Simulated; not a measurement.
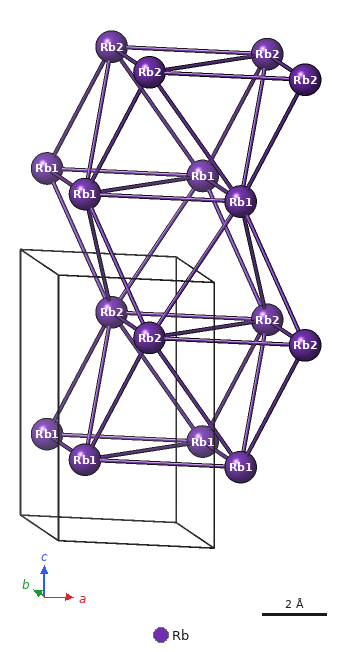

The starting point is a symmetric starting cell of Rb. Style: ball-and-stick. Shown: the cell of the calculation, repeated 2 × 2 × 2 with one cell outlined, slightly off an axis.

Theory: DFT PBEsol, scalar-relativistic, plane waves, PAW. Settings: plane-wave cutoff 420 eV; k-point mesh 9 × 9 × 6; occupations gaussian; smearing width 0.1 eV; no spin polarisation.

The variant: The cell is strained by −4.9 % along c and −1.9 % across it (volume −8.6 %) and atoms are displaced by 0.10 Å relative to the cell: Rb1 0.10 Å along −c. No relaxation follows. The starting cell wasn't computed here and needn't be at equilibrium, so the pressure needn't be due to the change alone.

> What does the calculation give for the changed structure?

The pressure is 0.0 GPa (not all of it need come from the change, since the unchanged cell can be under pressure at this level too). The largest forces, 0.074 eV/Å, act on Rb1 and Rb2; on Rb2 it points along −c. The forces point straight back along the displacements (cosine −1.00). Near-neighbour distances before and after: Rb–Rb 5.143 → 4.786 to 5.095 Å, Rb–Rb 5.088 → 4.989 Å. The space group (tolerance 0.01 Å) goes from P6_3/mmc (No. 194) to P-3m1 (No. 164).

Drawn alike, the variant:

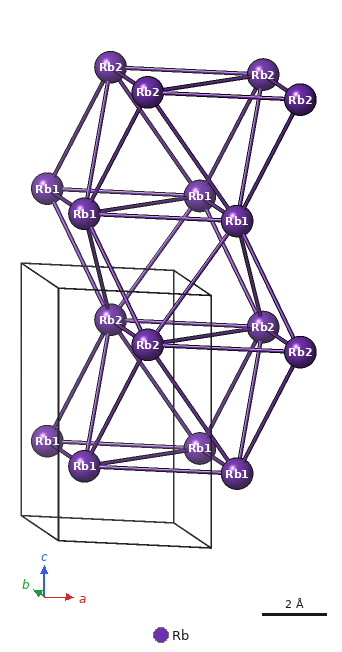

The PBEsol single point behind this (2 atoms in its input) needed 16 s on one thread (processor not recorded). Launch command: `dft run input.yaml --threads 1 --pin off --max-ram 1331MiB --backend cpu --events-out ev --progress --plain --runs-dir out`. The program was a development build.
